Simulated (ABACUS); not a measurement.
## Geometry relaxation, with input and output: FeO (part 3 of 3)

Continued. System: FeO (2 atoms in the cell). Method: Kohn-Sham DFT of a periodic cell, PBE, PseudoDojo NC SR 0.5 PBE standard, spin-polarised (ABACUS 3.10.1); cutoff 1360.57 eV, 10×10×10 k-mesh, fermi-dirac of 0.05 eV, collinear spins. The structure derives from an entry of the Crystallography Open Database.

Geometry of the input (Å; fractional positions):
```
3.0482  0.0000  0.0000
1.5241  2.6398  0.0000
1.5241  0.8799  2.4888
Fe 0.0000  0.0000  0.0000
O  0.5000  0.5000  0.5000
```

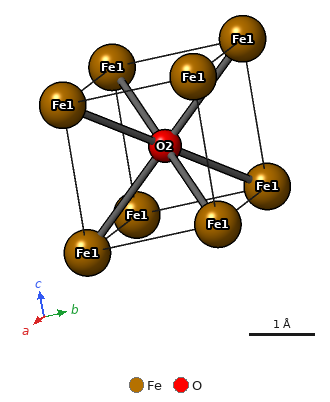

*The geometry at step 1 of the log (ball-and-stick view of the cell of the calculation, seen slightly off an axis; atoms are numbered from 1 in the order of the input).*

**What the program printed, continued**
```
----------------------------------------------------------
 E_KohnSham     -283.7254822751      -3860.2832267395
 E_Harris       -283.7254467069      -3860.2827428096
 E_Fermi        1.0875497571         14.7968735545
----------------------------------------------------------

 LCAO ALGORITHM --------------- ION=   1  ELEC=  12--------------------------------
          total magnetism (Bohr mag/cell) = 4.00099
       absolute magnetism (Bohr mag/cell) = 4.01877
                        nelec for spin up = 13.0005
                      nelec for spin down = 8.99951

 Density error is 1.78927340328e-06
----------------------------------------------------------
     Energy           Rydberg                 eV
----------------------------------------------------------
 E_KohnSham     -283.7254822752      -3860.2832267407
 E_Harris       -283.7254762926      -3860.2831453438
 E_Fermi        1.0875503208         14.7968812252
----------------------------------------------------------

 LCAO ALGORITHM --------------- ION=   1  ELEC=  13--------------------------------
          total magnetism (Bohr mag/cell) = 4.00099
       absolute magnetism (Bohr mag/cell) = 4.01877
                        nelec for spin up = 13.0005
                      nelec for spin down = 8.99951

 Density error is 2.30742611885e-07
----------------------------------------------------------
     Energy           Rydberg                 eV
----------------------------------------------------------
 E_KohnSham     -283.7254822752      -3860.2832267410
 E_Harris       -283.7254831825      -3860.2832390851
 E_Fermi        1.0875505581         14.7968844536
----------------------------------------------------------

 LCAO ALGORITHM --------------- ION=   1  ELEC=  14--------------------------------
          total magnetism (Bohr mag/cell) = 4.00099
       absolute magnetism (Bohr mag/cell) = 4.01877
                        nelec for spin up = 13.0005
                      nelec for spin down = 8.99951

 Density error is 1.32132296909e-07
----------------------------------------------------------
     Energy           Rydberg                 eV
----------------------------------------------------------
 E_KohnSham     -283.7254822752      -3860.2832267401
 E_Harris       -283.7254826578      -3860.2832319464
 E_Fermi        1.0875505323         14.7968841015
----------------------------------------------------------

 LCAO ALGORITHM --------------- ION=   1  ELEC=  15--------------------------------
          total magnetism (Bohr mag/cell) = 4.00099
       absolute magnetism (Bohr mag/cell) = 4.01877
                        nelec for spin up = 13.0005
                      nelec for spin down = 8.99951

 Density error is 7.22480559951e-08
----------------------------------------------------------
     Energy           Rydberg                 eV
----------------------------------------------------------
 E_KohnSham     -283.7254822753      -3860.2832267422
 E_KS(sigma->0) -283.7251020766      -3860.2780538740
 E_Harris       -283.7254826733      -3860.2832321565
 E_band         -19.5448671984       -265.9215605510
 E_one_elec     -124.5031865950      -1693.9527568488
 E_Hartree      75.0812335777        1021.5325895263
 E_xc           -44.0490735061       -599.3183913032
 E_Ewald        -190.2536953547      -2588.5343223800
 E_entropy(-TS) -0.0007603973        -0.0103457364
 E_descf        0.0000000000         0.0000000000
 E_exx          0.0000000000         0.0000000000
 E_Fermi        1.0875505472         14.7968843052
----------------------------------------------------------

 charge density convergence is achieved
 final etot is -3860.2832267 eV
 EFERMI = 14.796884305 eV

 STATE ENERGY(eV) AND OCCUPATIONS    NSPIN == 2
SPIN UP :
 1/47 kpoint (Cartesian) = 0.0000 0.0000 0.0000 (560 pws)
       1       -75.1047     0.00100000
       2       -41.2569     0.00100000
       3       -41.2569     0.00100000
       4       -41.2569     0.00100000
       5       -6.06271     0.00100000
       6        10.6818     0.00100000
       7        10.6818     0.00100000
       8        10.6818     0.00100000
       9        10.8060     0.00100000
      10        10.8060     0.00100000
      11        10.8060     0.00100000
      12        10.8586     0.00100000
      13        10.8586     0.00100000
      14        14.7979    0.000494815
      15        30.0839        0.00000
      16        31.6849        0.00000
      17        31.6849        0.00000

 2/47 kpoint (Cartesian) = 0.032845 0.018963 0.013409 (567 pws)
       1       -75.1042     0.00800000
       2       -41.2620     0.00800000
       3       -41.2575     0.00800000
       4       -41.2575     0.00800000
       5       -5.96349     0.00800000
       6        9.76469     0.00800000
       7        9.88990     0.00800000
       8        9.88990     0.00800000
       9        10.7725     0.00800000
      10        10.7725     0.00800000
      11        11.1133     0.00800000
      12        11.8000     0.00800000
      13        11.8000     0.00800000
      14        15.4768    9.94869e-09
      15        28.4702        0.00000
      16        31.3677        0.00000
      17        31.3677        0.00000

 3/47 kpoint (Cartesian) = 0.065691 0.037927 0.026818 (562 pws)
       1       -75.1028     0.00800000
       2       -41.2755     0.00800000
       3       -41.2592     0.00800000
       4       -41.2592     0.00800000
       5       -5.69218     0.00800000
       6        8.39646     0.00800000
       7        9.08504     0.00800000
       8        9.08504     0.00800000
       9        10.9613     0.00800000
      10        10.9613     0.00800000
      11        11.3469     0.00800000
      12        12.7291     0.00800000
      13        12.7291     0.00800000
      14        16.8041    2.94282e-20
      15        26.2425        0.00000
      16        30.1651        0.00000
      17        30.1651        0.00000

 4/47 kpoint (Cartesian) = 0.098536 0.056890 0.040227 (565 pws)
       1       -75.1010     0.00800000
       2       -41.2921     0.00800000
       3       -41.2614     0.00800000
       4       -41.2614     0.00800000
       5       -5.32942     0.00800000
       6        7.11358     0.00800000
       7        8.46666     0.00800000
       8        8.46666     0.00800000
       9        11.2043     0.00800000
      10        11.2043     0.00800000
      11        11.6401     0.00800000
      12        13.5135     0.00800000
      13        13.5135     0.00800000
      14        18.0108    9.71160e-31
      15        24.4163    2.23825e-86
      16        28.6924        0.00000
      17        28.6924        0.00000

 5/47 kpoint (Cartesian) = 0.13138 0.075853 0.053636 (571 pws)
       1       -75.0996     0.00800000
       2       -41.3055     0.00800000
       3       -41.2632     0.00800000
       4       -41.2632     0.00800000
       5       -5.00743     0.00800000
       6        6.20475     0.00800000
       7        8.07869     0.00800000
       8        8.07869     0.00800000
       9        11.4092     0.00800000
      10        11.4092     0.00800000
      11        11.9384     0.00800000
      12        14.0493     0.00800000
      13        14.0493     0.00800000
      14        18.6528    2.57671e-36
      15        23.4000    1.50478e-77
      16        27.6180        0.00000
      17        27.6180        0.00000

 6/47 kpoint (Cartesian) = 0.16423 0.094816 0.067045 (568 pws)
       1       -75.0991     0.00400000
       2       -41.3106     0.00400000
       3       -41.2639     0.00400000
       4       -41.2639     0.00400000
       5       -4.87585     0.00400000
       6        5.87287     0.00400000
       7        7.94655     0.00400000
       8        7.94655     0.00400000
       9        11.4895     0.00400000
      10        11.4895     0.00400000
      11        12.0736     0.00400000
      12        14.2420     0.00399994
      13        14.2420     0.00399994
      14        18.7725    1.17584e-37
      15        23.1516    1.08155e-75
      16        27.2286        0.00000
      17        27.2286        0.00000

[... levels at 88 further k points ...]

-------------------------------------------------
 Total Magnetism (uB)
-------------------------------------------------
                        Fe1         3.8166102501
                         O1         0.1843786462
-------------------------------------------------

 correction force for each atom along direction 1 is -3.46853e-14
 correction force for each atom along direction 2 is -2.98627e-15
 correction force for each atom along direction 3 is 5.03073e-14
------------------------------------------------------------------------------------------
 TOTAL-FORCE (eV/Angstrom)
------------------------------------------------------------------------------------------
                       Fe1         0.0000000000         0.0000000000         0.0000000000
                        O1         0.0000000000         0.0000000000         0.0000000000
------------------------------------------------------------------------------------------

----------------------------------------------------------------
 TOTAL-STRESS (KBAR)
----------------------------------------------------------------
         0.0223584546        -0.0000000000        -0.0000000000
        -0.0000000000         0.0223584546         0.0000000000
         0.0000000000         0.0000000000         0.0223584546
----------------------------------------------------------------
 TOTAL-PRESSURE: 0.022358 KBAR

 --------------------------------------------
 !FINAL_ETOT_IS -3860.2832267421899815 eV
 --------------------------------------------
```

**File opt.log**
```
      Step          Energy          fmax
BFGS:    0    -3860.283103        0.040819
BFGS:    1    -3860.283154        0.030812
BFGS:    2    -3860.283227        0.000139
```

**Standard output**
```
ABACUS v3.10.1

               Atomic-orbital Based Ab-initio Computation at UStc

%%%%%%%%%%%%%%%%%%%%%%%%%%%%%%%%%%%%%%%%%%%%%%%%%%%%%%%%%%%%%%%%%%%%%%%%%%%%%%%%%%%%%%%%%%%%%%%%%%%%%%%%%
 Warning: the number of valence electrons in pseudopotential > 8 for Fe: [Ar] 3d6 4s2
 Pseudopotentials with additional electrons can yield (more) accurate outcomes, but may be less efficient.
 If you're confident that your chosen pseudopotential is appropriate, you can safely ignore this warning.
%%%%%%%%%%%%%%%%%%%%%%%%%%%%%%%%%%%%%%%%%%%%%%%%%%%%%%%%%%%%%%%%%%%%%%%%%%%%%%%%%%%%%%%%%%%%%%%%%%%%%%%%%

 UNIFORM GRID DIM        : 40 * 40 * 40
 UNIFORM GRID DIM(BIG)   : 8 * 8 * 8
 ---------------------------------------------------------
 Self-consistent calculations for electrons
 ---------------------------------------------------------
 SPIN    KPOINTS         PROCESSORS  THREADS     NBASE
 2       94              4           4           64
 ---------------------------------------------------------
 Use Systematically Improvable Atomic bases
 ---------------------------------------------------------
 ELEMENT ORBITALS        NBASE       NATOM       XC
 Fe      4s3p3d1f-7au    35          1
 O       3s3p2d1f-6au    29          1
 ---------------------------------------------------------
 Initial plane wave basis and FFT box
 ---------------------------------------------------------
 -------------------------------------------
 SELF-CONSISTENT :
 -------------------------------------------
 START CHARGE      : atomic
 ITER      TMAG       AMAG        ETOT/eV          EDIFF/eV         DRHO
 GE1      4.00e+00   4.00e+00  -3.85934914e+03   0.00000000e+00   1.1226e-01
 GE2      4.00e+00   4.03e+00  -3.86026734e+03  -9.18203419e-01   5.2173e-02
 GE3      4.00e+00   4.02e+00  -3.86027613e+03  -8.79027317e-03   1.8773e-02
 GE4      4.00e+00   4.02e+00  -3.86028168e+03  -5.54919416e-03   1.0543e-02
 GE5      4.00e+00   4.02e+00  -3.86028315e+03  -1.46505024e-03   5.1132e-03
 GE6      4.00e+00   4.02e+00  -3.86028314e+03   7.38124358e-06   1.1825e-03
 GE7      4.00e+00   4.02e+00  -3.86028322e+03  -8.45125985e-05   2.6506e-04
 GE8      4.00e+00   4.02e+00  -3.86028323e+03  -2.29405946e-06   1.2817e-04
 GE9      4.00e+00   4.02e+00  -3.86028323e+03  -5.27535407e-07   4.8361e-05
 GE10     4.00e+00   4.02e+00  -3.86028323e+03  -3.84144994e-08   7.9518e-06
 GE11     4.00e+00   4.02e+00  -3.86028323e+03  -3.29698029e-09   4.6811e-06
 GE12     4.00e+00   4.02e+00  -3.86028323e+03  -1.16859892e-09   1.7893e-06
 GE13     4.00e+00   4.02e+00  -3.86028323e+03  -2.50579782e-10   2.3074e-07
 GE14     4.00e+00   4.02e+00  -3.86028323e+03   8.39906308e-10   1.3213e-07
 GE15     4.00e+00   4.02e+00  -3.86028323e+03  -2.07269697e-09   7.2248e-08
----------------------------------------------------------------
 TOTAL-STRESS (KBAR)
----------------------------------------------------------------
         0.0223584546        -0.0000000000        -0.0000000000
        -0.0000000000         0.0223584546         0.0000000000
         0.0000000000         0.0000000000         0.0223584546
----------------------------------------------------------------
 TOTAL-PRESSURE: 0.022358 KBAR
```

**Trajectory as extended XYZ (Å, eV, eV/Å), 3 frames, from step=0 to step=2**
```
2
Lattice="3.0482 0.0000 0.0000 1.5241 2.6398 0.0000 1.5241 0.8799 2.4888" Properties=species:S:1:pos:R:3:forces:R:3 step=0 energy=-3860.28310 pressure_GPa=-0.65
Fe    0.0000    0.0000    0.0000    0.0000   0.0000   0.0000
O     3.0482    1.7599    1.2444    0.0000   0.0000   0.0000
2
Lattice="3.0473 0.0000 0.0000 1.5237 2.6390 0.0000 1.5237 0.8797 2.4881" Properties=species:S:1:pos:R:3:forces:R:3 step=1 energy=-3860.28315 pressure_GPa=-0.49
Fe    0.0000    0.0000    0.0000    0.0000   0.0000   0.0000
O     3.0473    1.7594    1.2441    0.0000   0.0000   0.0000
2
Lattice="3.0446 -0.0000 -0.0000 1.5223 2.6367 0.0000 1.5223 0.8789 2.4859" Properties=species:S:1:pos:R:3:forces:R:3 step=2 energy=-3860.28323 pressure_GPa=0.00
Fe    0.0000    0.0000    0.0000    0.0000   0.0000   0.0000
O     3.0446    1.7578    1.2429    0.0000   0.0000   0.0000
```

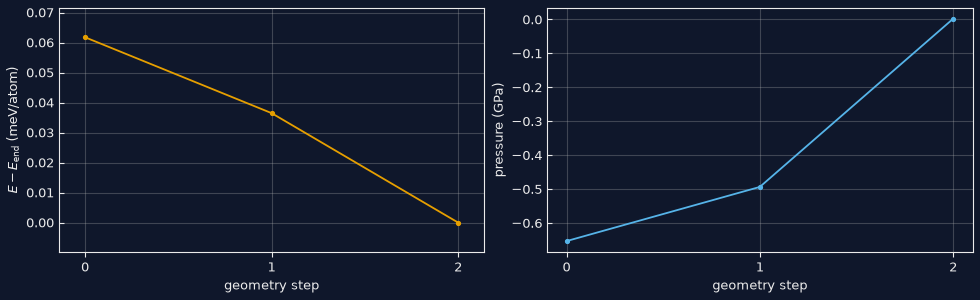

*Progress of the relaxation, step by step (steps are counted from 0).*

After 2 geometry steps the energy has fallen by 0.1 meV per atom. All forces vanish by symmetry, so only the cell relaxes. The pressure goes from −0.65 to 0.00 GPa. No atom moves by more than 0.005 Å relative to the cell. 

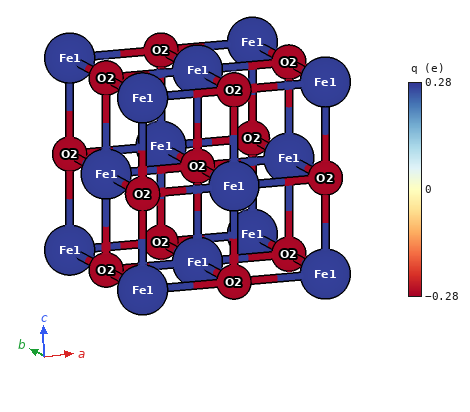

*Mulliken charges, as the colour of each atom (ball-and-stick view of the cell 4 times as large as that of the calculation, set on its symmetry axes, seen slightly off an axis; atoms are numbered from 1 in the order of the input).*

By element: Fe +0.27 and O −0.27 e.
